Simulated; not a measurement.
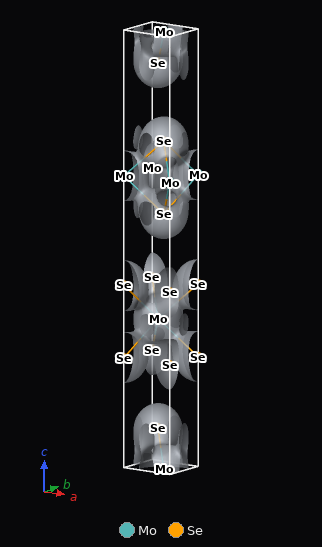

Figure 1: MoSe2. Isosurface of the valence pseudo-density at 0.4 e/Å³ (grey), seen slightly off an axis. Sticks mark near contacts.

Space group R3m; not relaxed (largest force 0.5 eV/Å); computed pressure about 2 GPa in this cell; computed without spin polarisation.

The calculation used DFT, PBE, PAW with the program's default frozen-core files, scalar-relativistic.

In a PAW calculation such maps are meaningful between the atoms, not at the nuclei.

**Which contacts does the surface bridge?**

At this value the density is joined into sheets; it holds about 85 % of the electrons treated as valence (semicore included). It bridges the shortest Mo–Se (2.52 Å) contacts, where the density stays above the isovalue. On the grid the lowest density along these lines, outside the cores, is 0.54 e/Å³ (Mo–Se, 2.52 Å).

Time and hardware: the run behind this (3 atoms in its input) took 59 s of wall time on one thread of Arm Neoverse V2, with a peak memory of 0.64 GiB. The host was shared, so the time is rough. The program was a development build.
